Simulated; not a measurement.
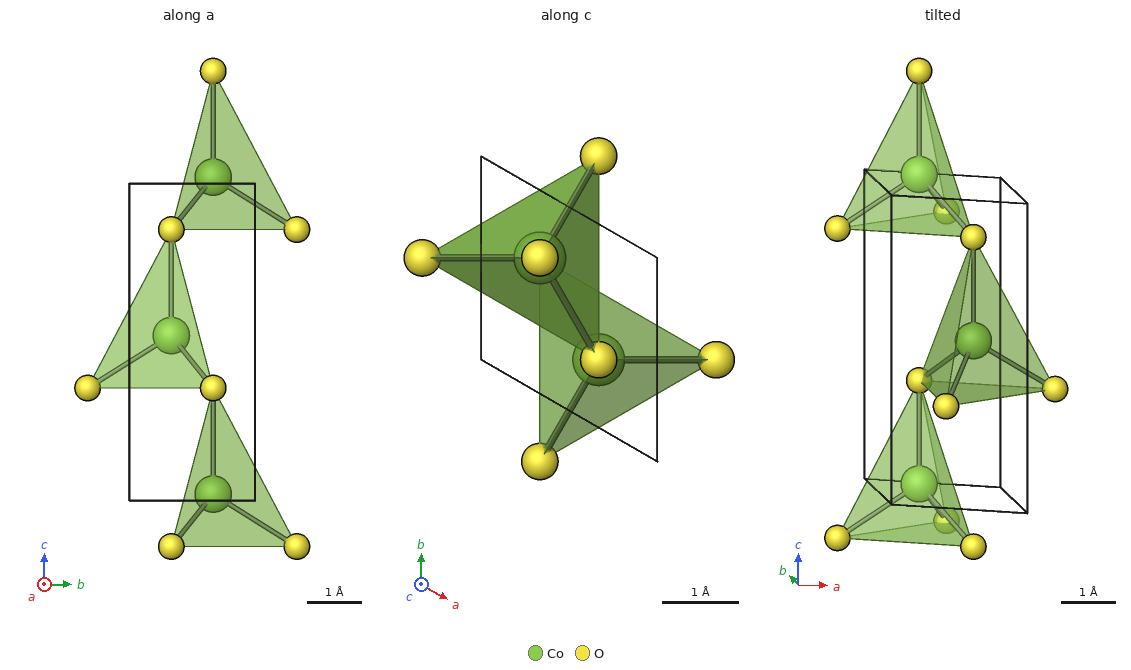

The figure gives a polyhedral picture of the atoms, viewed along the a axis, along the c axis and slightly off an axis. One conventional unit cell is framed, with atoms on its boundary repeated. Some neighbours outside the box are added.

Description:

- This is CoO.
- The space group is P6_3mc (No. 186); the lattice is primitive hexagonal.
- In the cell are 2 Co, 2 O, which makes 2 formula units.
- The Co atoms are each bonded to four O at about 1.8 to 2.0 Å. O is linked to four Co at about 1.8 to 2.0 Å. Some metal-metal contacts may not be counted.
- The bonds build a three-dimensional framework.

The starting point was a structure listed in the Materials Project. Atoms and cell were optimised with DFT r2SCAN, scalar-relativistic, plane waves, PAW.

The r2SCAN cell relaxation behind this (4 atoms in its input) took 13 min of wall time on one thread of Intel Xeon at 2.5 GHz (Skylake/Cascade Lake), with a peak memory of 0.53 GiB. The host was shared with other jobs. The program was a development build.
